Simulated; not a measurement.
Run report: Cu, geometry relaxation

The run: geometry relaxation of Cu (1 atom in the cell). Method and program: DFT, LDA, dispersion d3bjatm, plane waves, PAW.

The structure derives from a Materials Project entry.

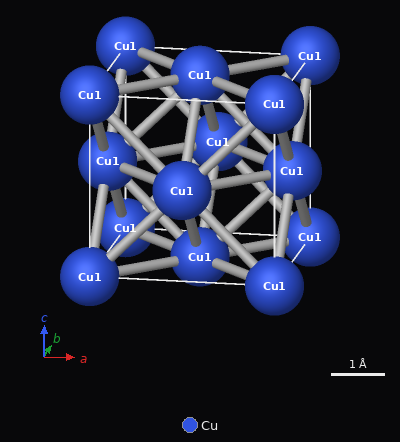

Figure 1. The input geometry (ball-and-stick view of the cell 4 times as large as that of the calculation, set on its symmetry axes, seen slightly off an axis; atoms are numbered from 1 in the order of the input). Near neighbours in the crystal (not all of them lie inside the picture): Cu has 12 Cu at 2.53 Å.

### The input
```yaml
crystal:
  lattice:
    - [0.0, 1.78871534, 1.78871534]
    - [1.78871534, 0.0, 1.78871534]
    - [1.78871534, 1.78871534, 0.0]
  atoms:
    - { symbol: Cu, position: [0.0, 0.0, 0.0] }
basis:
  ecutwfc: 420
kpoints:
  mp_grid: { grid: [20, 20, 20] }
hamiltonian:
  xc: lda
  dispersion: d3bjatm
scf:
  occupations: { method: tetrahedron_uncorrected }
  algorithm: direct_min
output:
  forces: true
  eigenvalues: true
  stress: true
relax:
  adjacent_minimum: "off"
  f_tol: 0.005
  max_steps: 80
  cell: { stress_tol: 0.05 }
```

Machine: 4 threads of Intel Xeon @ 2.70GHz, 189 GiB of memory available, shared host.

Launch command:
```bash
dft run input.yaml --threads 4 --pin off --max-ram 8192MiB --backend cpu --events-out ev --progress --plain --runs-dir out
```

### Output
```
Error: inconsistent input (scf.algorithm, scf.occupations.method): direct minimisation with tetrahedron occupations — the free energy that is minimised is that of smeared or fixed occupations, and a tetrahedron fill has neither; use a smearing scheme or fixed occupations, or the default algorithm without scf.convergence.dm_fallback
```

### Outcome

```tsv
quantity	value
outcome	refused by the program
space group (tolerance 0.01 Å)	Fm-3m (225)
```

### What went wrong

Settings noted for this run: scf.algorithm set to direct_min; scf.occupations.width removed; scf.occupations.method set to tetrahedron_uncorrected (from gaussian); hamiltonian.dispersion set to d3bjatm. The program refused the input: “inconsistent input (scf.algorithm, scf.occupations.method): direct minimisation with tetrahedron occupations — the free energy that is minimised is that of smeared or fixed occupations, and a tetrahedron fill has neither; use a smearing scheme or fixed occupations, or the default algorithm without scf.convergence.dm_fallback”

Time and hardware: the run behind this lasted 0.04 s of wall time on 4 threads of Intel Xeon at 2.7 GHz. The machine was shared, so the time is rough. The program was a development build.
